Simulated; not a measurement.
AlIn2GaN4: geometry relaxation (part 2 of 2)

Continued. System: AlIn2GaN4 (16 atoms in the cell). Method: DFT PBEsol, scalar-relativistic, plane waves, PAW, no spin polarisation; cutoff 420 eV, 8×8×6 k-mesh, Gaussian smearing of 0.01 eV. The structure derives from a Materials Project entry. It belongs to a series of runs on one base structure; here: 2 of 4 Al sites taken by Ga, cell and atoms relaxed.

Geometry of the input (Å; fractional positions):
```
2.3653  2.3653  -4.6417
2.3653  2.3653  4.6417
4.7306  -4.7306  0.0000
Ga -0.0000  0.5000  0.7500
Ga 0.5000  -0.0000  0.2500
Al 0.0000  0.0000  1.0000
Al 0.5000  0.5000  0.5000
In -0.0000  0.5000  0.2500
In 0.5000  -0.0000  0.7500
In 0.5000  0.5000  -0.0000
In 0.0000  0.0000  0.5000
N  0.6457  0.3957  0.7293
N  0.1457  0.8957  0.2293
N  0.6043  0.3543  0.2707
N  0.1043  0.8543  0.7707
N  0.1043  0.3543  0.9793
N  0.6043  0.8543  0.4793
N  0.6457  0.8957  0.0207
N  0.1457  0.3957  0.5207
```

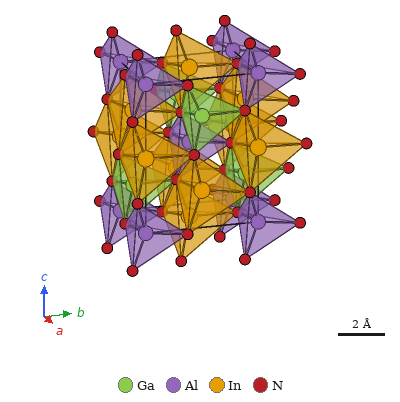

**Figure 1.** The geometry at step 3 of the log (polyhedral view of the cell of the calculation, seen slightly off an axis; polyhedra are completed across the faces of the cell).

```
basis re-selected at this cell: Δ(F+E_penalty+E_count) = +7.461e-6 eV, ΔP = +0.000 GPa vs the last step (what re-selecting the basis moved, of the pressure what is left beyond the Pulay correction that the steps carried, after the strain that the cell walked since its last selection, with what the two solves' SCF thresholds leave and, on support functions, any second-order correction that the steps lacked; it is no measure of the basis error at this ecutwfc). This SCF's stress stands 3.27e-2 GPa from its target on what of the cell is left free (relax.cell.stress_tol is 1.50e-1 GPa) and its largest allowed force component is 1.88e-3 eV/Å (relax.f_tol is 1.50e-2 eV/Å): within both
SCF converged after 7 iterations
Free energy (F): -33672.644924 eV
Harris-Foulkes:  -33672.644924 eV  (|F-HF|=0.00e0)
Internal energy: -33672.644924 eV  (E = F + TS)
E sigma→0 (E₀):  -33672.644924 eV
Fermi energy:    9.532986 eV
--- Per-component energies (eV) ---
  E_band       = 6.138766
  E_kinetic    = 2302.596649
  E_local      = -9876.804554  (includes V_loc(G=0)·N_el)
  E_nonlocal   = 2727.163268
  E_hartree    = 4130.013861
  E_xc         = -1544.047497
  E_vxc        = -1180.914888  (∫ρ·V_xc dr)
  E_paw        = -22144.527435  (= ΣΔE_a)
  E_vpaw       = -2225.930128  (= ΣTr[D̂ρ^β])
  E_aug_tail   = 0.000701  (compensation charges beyond the density's cutoff)
  E_ewald      = -9269.972551
  E_core_change = 2.932634  (= ΣΔE_core)
  E_smearing   = -0.000000  (= −TS)
  E_closure    = 0.000000  (closes the sum)
  Σ components = -33672.644924   (vs F -33672.644924, Δ=0.00e0)
--- Forces (eV/Å), atoms counted from 1 ---
  atom   1  Ga     0.00000000    -0.00000000    -0.00000568
  atom   2  Ga     0.00000000    -0.00000000    -0.00000568
  atom   3  Al    -0.00000000     0.00000000     0.00000499
  atom   4  Al    -0.00000000     0.00000000     0.00000499
  atom   5  In    -0.00000000     0.00000000     0.00000089
  atom   6  In    -0.00000000     0.00000000     0.00000089
  atom   7  In     0.00000000     0.00000000     0.00000633
  atom   8  In     0.00000000     0.00000000     0.00000633
  atom   9  N     -0.00022573    -0.00187460     0.00053425
  atom  10  N     -0.00022573    -0.00187460     0.00053425
  atom  11  N      0.00022573     0.00187460     0.00053425
  atom  12  N      0.00022573     0.00187460     0.00053425
  atom  13  N      0.00187633    -0.00022889    -0.00054114
  atom  14  N      0.00187633    -0.00022889    -0.00054114
  atom  15  N     -0.00187633     0.00022889    -0.00054114
  atom  16  N     -0.00187633     0.00022889    -0.00054114
  max |Σ_I F_I| component: 1.45e-5 eV/Å
--- Stress (GPa, compression-positive) ---
       -0.021984       0.000107      -0.000000
        0.000187      -0.021997      -0.000000
       -0.000000      -0.000000      -0.032675
  P = ⅓ Tr σ = -0.0256 GPa (-0.256 kbar)
--- Band table (eV; the first three rows and the last of 114) ---
  k-point 0: bands = ["-5.9132", "-5.6666", "-5.4976", "-5.3699", "-5.3126", "-5.3126", "-5.2412", "-5.2230", "-4.0888", "-4.0888", "-4.0611", "-4.0397", "-4.0366", "-4.0291", "-4.0158", "-3.9855", "-3.9476", "-3.9343", "-3.8935", "-3.8560", "-3.8522", "-3.8444", "-3.8444", "-3.8386", "-3.8147", "-3.7902", "-3.7324", "-3.7262", "-3.7083", "-3.6959", "-3.6910", "-2.7541", "-2.7000", "-2.5990", "-2.2839", "-2.0417", "-1.8694", "-1.8694", "2.7702", "3.0383", "3.4951", "4.1414", "4.3494", "4.5519", "4.6460", "5.7559", "5.7733", "5.7733", "6.0788", "6.3326", "6.3885", "7.0174", "7.0174", "7.8949", "8.0405", "8.3329", "8.3616", "8.5782", "8.6018", "9.0138", "9.0138", "9.0581", "10.0078", "12.0950", "12.9494", "13.0594", "14.6510", "14.8797", "14.8797", "14.8857", "15.0767", "15.6796", "15.9639", "16.8746", "17.3308", "17.6543", "17.9377", "18.0322"]
  k-point 1: bands = ["-5.8837", "-5.6711", "-5.4843", "-5.3710", "-5.3154", "-5.3044", "-5.2599", "-5.2129", "-4.0859", "-4.0836", "-4.0609", "-4.0405", "-4.0346", "-4.0152", "-4.0129", "-3.9761", "-3.9408", "-3.9293", "-3.9039", "-3.8792", "-3.8653", "-3.8551", "-3.8412", "-3.8256", "-3.8084", "-3.7937", "-3.7339", "-3.7269", "-3.7180", "-3.7000", "-3.6974", "-3.1564", "-2.5605", "-2.4098", "-2.1807", "-2.0183", "-1.9224", "-1.9075", "2.8251", "3.1085", "3.4910", "4.0382", "4.2511", "4.5291", "5.0132", "5.5501", "5.6525", "5.8173", "6.1845", "6.3329", "6.8775", "6.9793", "7.1330", "7.6044", "7.9754", "8.1720", "8.2290", "8.4328", "8.4638", "8.6146", "8.9769", "8.9992", "10.5217", "12.3479", "13.0648", "13.3286", "14.4167", "14.8055", "14.8306", "14.9171", "15.1522", "15.8057", "16.0979", "16.6524", "17.2423", "17.6029", "17.7868", "17.9994"]
  k-point 2: bands = ["-5.8118", "-5.6904", "-5.4509", "-5.3823", "-5.3161", "-5.2849", "-5.2798", "-5.2166", "-4.0779", "-4.0628", "-4.0617", "-4.0455", "-4.0295", "-4.0009", "-3.9580", "-3.9576", "-3.9377", "-3.9268", "-3.9163", "-3.9124", "-3.8788", "-3.8744", "-3.8574", "-3.8154", "-3.7977", "-3.7936", "-3.7476", "-3.7335", "-3.7288", "-3.7075", "-3.7068", "-3.5389", "-2.4372", "-2.2764", "-2.0867", "-2.0216", "-1.9767", "-1.9252", "2.9802", "3.3027", "3.4101", "3.9513", "4.1060", "4.4319", "5.3779", "5.7725", "5.7892", "5.8289", "5.9497", "6.6885", "7.0664", "7.1917", "7.3038", "7.4322", "7.5684", "7.6242", "7.7332", "8.0545", "8.2385", "8.7192", "8.7309", "8.9499", "11.3085", "12.7856", "12.9060", "13.9888", "14.1771", "14.6959", "14.8270", "15.0564", "15.5069", "15.8066", "15.9280", "16.0729", "17.1455", "17.3959", "17.7956", "18.0615"]
  k-point 113: bands = ["-5.6217", "-5.6217", "-5.4623", "-5.4623", "-5.2636", "-5.2636", "-5.2400", "-5.2400", "-4.0421", "-4.0421", "-4.0209", "-4.0209", "-3.9808", "-3.9808", "-3.9670", "-3.9670", "-3.9056", "-3.9056", "-3.9011", "-3.9011", "-3.8655", "-3.8655", "-3.8189", "-3.8189", "-3.7968", "-3.7968", "-3.7015", "-3.7015", "-3.6712", "-3.6712", "-3.1366", "-3.1366", "-2.9410", "-2.9410", "-2.4933", "-2.4933", "-2.4028", "-2.4028", "3.9537", "3.9537", "4.1812", "4.1812", "4.3151", "4.3151", "4.9254", "4.9254", "6.5114", "6.5114", "6.5662", "6.5662", "6.9488", "6.9488", "7.0139", "7.0139", "8.0202", "8.0202", "8.0997", "8.0997", "8.1806", "8.1806", "8.2618", "8.2618", "13.1101", "13.1101", "13.1843", "13.1843", "13.8493", "13.8493", "13.9266", "13.9266", "15.8020", "15.8020", "16.2969", "16.2969", "16.9582", "16.9582", "17.9019", "17.9019"]
--- Relaxed structure (4 steps of the walk, 4 accepted, 1 SCFs on fresh bases) ---
  F+E_penalty+E_count = -33672.64492383 eV   max|allowed force component| = 1.876e-3 eV/Å   (the final SCF, on the basis selected at the relaxed cell)
  cell:  # Å, volume = 207.7437 Å³
    - [2.3655308203831784, 2.3655296563450663, -4.640658192110256]
    - [2.3655308203831784, 2.3655296563450663, 4.640658192110256]
    - [4.731075375149455, -4.731073047073231, -6.727787645853134e-20]
  atoms:
    - { symbol: Ga, position: [4.104430403883974e-7, 0.4999995895569596, 0.75] }
    - { symbol: Ga, position: [0.5000004104430404, -4.104430403883974e-7, 0.25000000000000006] }
    - { symbol: Al, position: [2.8529020570347774e-7, -2.8529020592552234e-7, 1.0] }
    - { symbol: Al, position: [0.5000002852902059, 0.4999997147097943, 0.5000000000000001] }
    - { symbol: In, position: [7.623730619021885e-9, 0.49999999237626946, 0.25000000000000006] }
    - { symbol: In, position: [0.5000000076237306, -7.62373064677746e-9, 0.75] }
    - { symbol: In, position: [0.5000002001182287, 0.49999979988177135, 2.7755575615628914e-17] }
    - { symbol: In, position: [2.0011822858131725e-7, -2.0011822869233956e-7, 0.5] }
    - { symbol: N, position: [0.6406084000766894, 0.39562697168698313, 0.7267730605708185] }
    - { symbol: N, position: [0.14060840007668923, 0.8956269716869834, 0.22677306057081845] }
    - { symbol: N, position: [0.6043730283130169, 0.3593915999233108, 0.2732269394291816] }
    - { symbol: N, position: [0.10437302831301687, 0.8593915999233108, 0.7732269394291817] }
    - { symbol: N, position: [0.10428161317999253, 0.3492639450449042, 0.9818828980210625] }
    - { symbol: N, position: [0.6042816131799927, 0.8492639450449043, 0.48188289802106277] }
    - { symbol: N, position: [0.650736054955096, 0.8957183868200076, 0.0181171019789374] }
    - { symbol: N, position: [0.15073605495509568, 0.3957183868200074, 0.5181171019789373] }
```

## Trajectory as extended XYZ (Å, eV, eV/Å), 5 frames, from step=1 to step=5
```
16
Lattice="2.3653 2.3653 -4.6417 2.3653 2.3653 4.6417 4.7306 -4.7306 0.0000" Properties=species:S:1:pos:R:3:forces:R:3 step=1 energy=-33672.54538 pressure_GPa=0.13
Ga    4.7306   -2.3653    2.3209    0.0000   0.0000   0.0000
Ga    2.3653    0.0000   -2.3209    0.0000   0.0000   0.0000
Al    4.7306   -4.7306    0.0000    0.0000   0.0000   0.0000
Al    4.7306    0.0000    0.0000    0.0000   0.0000   0.0000
In    2.3653    0.0000    2.3209    0.0000   0.0000   0.0000
In    4.7306   -2.3653   -2.3209    0.0000   0.0000   0.0000
In    2.3653    2.3653    0.0000    0.0000   0.0000   0.0000
In    2.3653   -2.3653    0.0000    0.0000   0.0000   0.0000
N     5.9133   -0.9864   -1.1604   -0.5114  -0.0135   0.5383
N     3.5480    1.3789    3.4813   -0.5114  -0.0135   0.5383
N     3.5480    0.9864   -1.1604    0.5114   0.0135   0.5383
N     5.9133   -1.3789    3.4813    0.5114   0.0135   0.5383
N     5.7170   -3.5480    1.1604    0.0135  -0.5114  -0.5383
N     5.7170    1.1827    1.1604    0.0135  -0.5114  -0.5383
N     3.7442    3.5480    1.1604   -0.0135   0.5114  -0.5383
N     3.7442   -1.1827    1.1604   -0.0135   0.5114  -0.5383
16
Lattice="2.3656 2.3656 -4.6428 2.3656 2.3656 4.6428 4.7313 -4.7313 0.0000" Properties=species:S:1:pos:R:3:forces:R:3 step=2 energy=-33672.62059 pressure_GPa=-0.08
Ga    4.7313   -2.3656    2.3214    0.0000   0.0000   0.0000
Ga    2.3656    0.0000   -2.3214    0.0000   0.0000   0.0000
Al    4.7313   -4.7313    0.0000    0.0000   0.0000   0.0000
Al    4.7313    0.0000    0.0000    0.0000   0.0000   0.0000
In    2.3656    0.0000    2.3214    0.0000   0.0000   0.0000
In    4.7313   -2.3656   -2.3214    0.0000   0.0000   0.0000
In    2.3656    2.3656    0.0000    0.0000   0.0000   0.0000
In    2.3656   -2.3656    0.0000    0.0000   0.0000   0.0000
N     5.9027   -0.9869   -1.1480   -0.2633   0.0015   0.2492
N     3.5370    1.3788    3.4948   -0.2633   0.0015   0.2492
N     3.5599    0.9869   -1.1480    0.2633  -0.0015   0.2492
N     5.9256   -1.3788    3.4948    0.2633  -0.0015   0.2492
N     5.7182   -3.5599    1.1480   -0.0015  -0.2633  -0.2491
N     5.7182    1.1714    1.1480   -0.0015  -0.2633  -0.2491
N     3.7444    3.5599    1.1480    0.0015   0.2633  -0.2491
N     3.7444   -1.1714    1.1480    0.0015   0.2633  -0.2491
16
Lattice="2.3646 2.3646 -4.6397 2.3646 2.3646 4.6397 4.7293 -4.7293 0.0000" Properties=species:S:1:pos:R:3:forces:R:3 step=3 energy=-33672.64536 pressure_GPa=0.14
Ga    4.7293   -2.3646    2.3198    0.0000   0.0000   0.0000
Ga    2.3646    0.0000   -2.3198    0.0000   0.0000   0.0000
Al    4.7293   -4.7293    0.0000    0.0000   0.0000   0.0000
Al    4.7293    0.0000    0.0000    0.0000   0.0000   0.0000
In    2.3646    0.0000    2.3198    0.0000   0.0000   0.0000
In    4.7293   -2.3646   -2.3198    0.0000   0.0000   0.0000
In    2.3646    2.3646    0.0000    0.0000   0.0000   0.0000
In    2.3646   -2.3646    0.0000    0.0000   0.0000   0.0000
N     5.8875   -0.9859   -1.1365   -0.0002  -0.0162  -0.0024
N     3.5228    1.3787    3.5031   -0.0002  -0.0162  -0.0024
N     3.5711    0.9859   -1.1365    0.0002   0.0162  -0.0024
N     5.9357   -1.3787    3.5031    0.0002   0.0162  -0.0024
N     5.7152   -3.5711    1.1365    0.0162  -0.0002   0.0024
N     5.7152    1.1582    1.1365    0.0162  -0.0002   0.0024
N     3.7433    3.5711    1.1365   -0.0162   0.0002   0.0024
N     3.7433   -1.1582    1.1365   -0.0162   0.0002   0.0024
16
Lattice="2.3655 2.3655 -4.6407 2.3655 2.3655 4.6407 4.7311 -4.7311 0.0000" Properties=species:S:1:pos:R:3:forces:R:3 step=4 energy=-33672.64493 pressure_GPa=-0.03
Ga    4.7311   -2.3655    2.3203    0.0000   0.0000   0.0000
Ga    2.3655    0.0000   -2.3203    0.0000   0.0000   0.0000
Al    4.7311   -4.7311    0.0000    0.0000   0.0000   0.0000
Al    4.7311    0.0000    0.0000    0.0000   0.0000   0.0000
In    2.3655    0.0000    2.3203    0.0000   0.0000   0.0000
In    4.7311   -2.3655   -2.3203    0.0000   0.0000   0.0000
In    2.3655    2.3655    0.0000    0.0000   0.0000   0.0000
In    2.3655   -2.3655    0.0000    0.0000   0.0000   0.0000
N     5.8897   -0.9872   -1.1369   -0.0002  -0.0019   0.0005
N     3.5241    1.3784    3.5038   -0.0002  -0.0019   0.0005
N     3.5725    0.9872   -1.1369    0.0002   0.0019   0.0005
N     5.9380   -1.3784    3.5038    0.0002   0.0019   0.0005
N     5.7182   -3.5725    1.1369    0.0019  -0.0002  -0.0005
N     5.7182    1.1586    1.1369    0.0019  -0.0002  -0.0005
N     3.7439    3.5725    1.1369   -0.0019   0.0002  -0.0005
N     3.7439   -1.1586    1.1369   -0.0019   0.0002  -0.0005
16
Lattice="2.3655 2.3655 -4.6407 2.3655 2.3655 4.6407 4.7311 -4.7311 0.0000" Properties=species:S:1:pos:R:3:forces:R:3 step=5 energy=-33672.64492 pressure_GPa=-0.03
Ga    4.7311   -2.3655    2.3203    0.0000   0.0000   0.0000
Ga    2.3655    0.0000   -2.3203    0.0000   0.0000   0.0000
Al    4.7311   -4.7311    0.0000    0.0000   0.0000   0.0000
Al    4.7311    0.0000    0.0000    0.0000   0.0000   0.0000
In    2.3655    0.0000    2.3203    0.0000   0.0000   0.0000
In    4.7311   -2.3655   -2.3203    0.0000   0.0000   0.0000
In    2.3655    2.3655    0.0000    0.0000   0.0000   0.0000
In    2.3655   -2.3655    0.0000    0.0000   0.0000   0.0000
N     5.8897   -0.9872   -1.1369   -0.0002  -0.0019   0.0005
N     3.5241    1.3784    3.5038   -0.0002  -0.0019   0.0005
N     3.5725    0.9872   -1.1369    0.0002   0.0019   0.0005
N     5.9380   -1.3784    3.5038    0.0002   0.0019   0.0005
N     5.7182   -3.5725    1.1369    0.0019  -0.0002  -0.0005
N     5.7182    1.1586    1.1369    0.0019  -0.0002  -0.0005
N     3.7439    3.5725    1.1369   -0.0019   0.0002  -0.0005
N     3.7439   -1.1586    1.1369   -0.0019   0.0002  -0.0005
```

The PBEsol cell relaxation behind this (16 atoms in its input) took 3.9 min on 2 threads of Intel Xeon 6975P-C (Granite Rapids), with a peak memory of 1.5 GiB. The command was `dft run input.yaml --threads 2 --pin off --max-ram 5120MiB --backend cpu --events-out ev --progress --plain --runs-dir out`. The host was shared, so the time is rough. The program was a development build.
